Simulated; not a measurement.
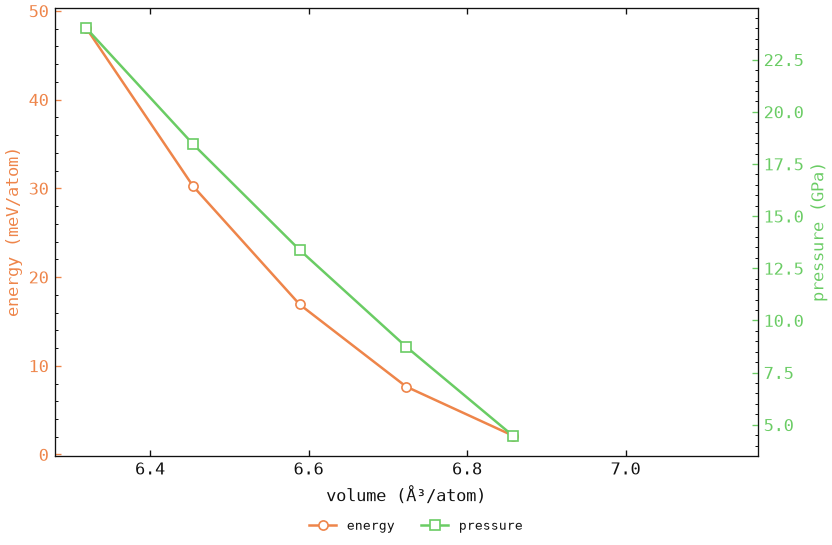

Plotted: energy and pressure against volume for N, space group P6_3/mmc (No. 194).

Cell as given: a = 2.519 Å, b = 2.519 Å, c = 2.446 Å, α = 90.00°, β = 90.00°, γ = 120.00°; 2 atoms.

Computed with an electronic-structure code: plane-wave DFT, no spin polarisation; energies at scaled volumes of the given cell, shape and fractions fixed, counted from the fit's minimum, third-order Birch-Murnaghan fit. Level: PBE.

k mesh 12×12×11; occupations Fermi–Dirac; smearing width 0.1 eV; potentials PseudoDojo LDA; wave cutoff 1143 eV; density cutoff 4572 eV.

The points at volume 6.9921 Å³/atom and 7.1266 Å³/atom are left out of the plot. What values does the calculation give there?

```
volume (Å³/atom)  energy (meV/atom)  pressure (GPa)
          6.9921               0.04            0.57
          7.1266               1.08           -3.01
```

Caveats: the atomic fractions, and in a volume scan the shape, are frozen while scaling, which makes layered, chain and framework solids too stiff.

Run time: the PBE equation of state behind this (2 atoms in its input) took 11 s (wall time) on 2 threads of Arm Neoverse V2. The host was shared with other jobs. The program was a development build.
